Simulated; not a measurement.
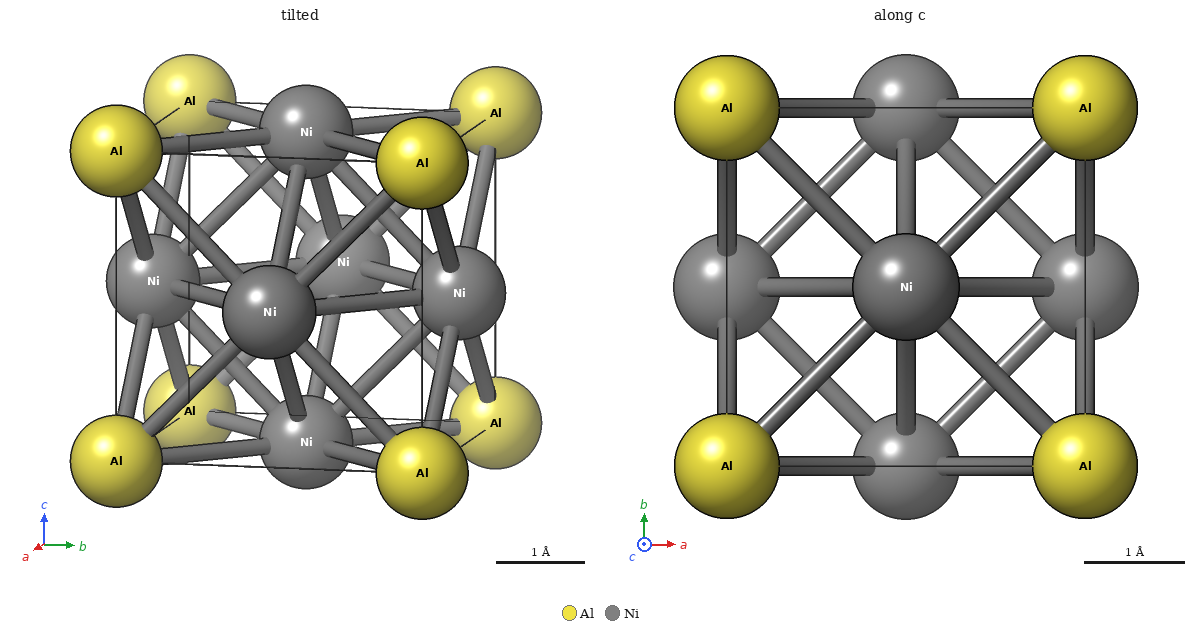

The figure gives a ball-and-stick picture of the atoms, viewed slightly off an axis and along the c axis. Thin lines show the simulation cell, with boundary atoms drawn in all their periodic places.

Input for the calculation:
```yaml
crystal:
  lattice:
    - [3.6020744144, 0.0, 0.0]
    - [0.0, 3.6020744144, 0.0]
    - [0.0, 0.0, 3.6020744144]
  atoms:
    - { symbol: Al, position: [0.0, 0.0, 0.0] }
    - { symbol: Ni, position: [0.0, 0.5, 0.5], spin: -0.3 }
    - { symbol: Ni, position: [0.5, 0.0, 0.5], spin: -0.3 }
    - { symbol: Ni, position: [0.5, 0.5, 0.0], spin: -0.3 }
basis:
  ecutwfc: 420
kpoints:
  mp_grid: { grid: [14, 14, 14] }
hamiltonian:
  xc: pbe
scf:
  occupations: { method: gaussian, width: 0.1 }
output:
  forces: true
  stress: true
  eigenvalues: true
  populations: true
magnetization:
  spin_polarized: true
```
Run as:
```sh
dft run input.yaml --threads 1 --pin off --max-ram 2560MiB --backend cpu --events-out ev --progress --plain --runs-dir out
```

Level of theory: DFT PBE, scalar-relativistic, plane waves, PAW. Settings were a basis cut at 420 eV, Brillouin-zone sampling on a 14×14×14 mesh, Gaussian smearing of 0.1 eV, collinear spins.

### Does it come out as a metal, or with a gap?

No gap: in this calculation bands cross the Fermi level.

### Under what pressure is the structure?

The computed pressure is -5.0 GPa (stretched: it would shrink).

### Is a magnetic moment found?

Yes: the net moment is 0.8 μB and the absolute magnetisation 1.0 μB for the cell drawn.

Starting structure: a structure listed in the Materials Project. The cell was then strained or its atoms displaced on purpose. The program was used for an electronic-structure calculation on it.

At this level of theory the run's own cell isn't at rest (stretched, at -5 GPa), so its distances can differ from those at equilibrium, the more so the softer the solid, and its magnetic state may change on relaxation.

The PBE single point behind this (4 atoms in its input) took 43 s on one thread of Arm Neoverse V1, with a peak memory of 0.56 GiB. The host was shared, and the program was a development build.
